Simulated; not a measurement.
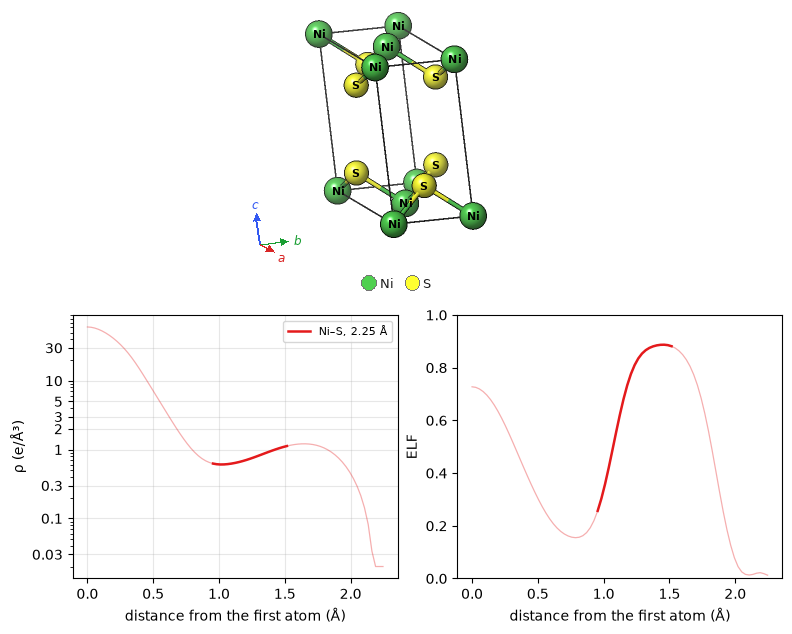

*NiS$_{2}$. Valence charge density (pseudo) and electron localisation function along straight lines between neighbouring atoms. Thin, pale parts lie inside the atomic spheres. The structure is drawn too.*

Space group C2/m; a cell that goes back to a database of computed crystals (as listed there, or changed since), not necessarily the ambient phase; started from the database structure prototype, which need not be the ambient phase; changed on purpose from its base cell (uniaxial x strain +1.9%); computed without spin polarisation.

All numbers below come from DFT, r2SCAN, plane waves, PAW.

The density is the valence pseudo-density of a PAW calculation; it isn't the true density close to the nuclei.

**What can be read from the curves?**

Ni–S (2.25 Å): the density is about 0.64 e/Å³ at the midpoint; the ELF peaks at about 0.90 in the valence shell of S, 0.8 Å from its nucleus, and is about 0.60 at the midpoint.

Time and hardware: the r2SCAN single point behind this (3 atoms in its input) took 17 s (wall time) on 4 threads of Arm Neoverse V1, with a peak memory of 0.7 GiB. The host was shared with other jobs. The program was a development build.
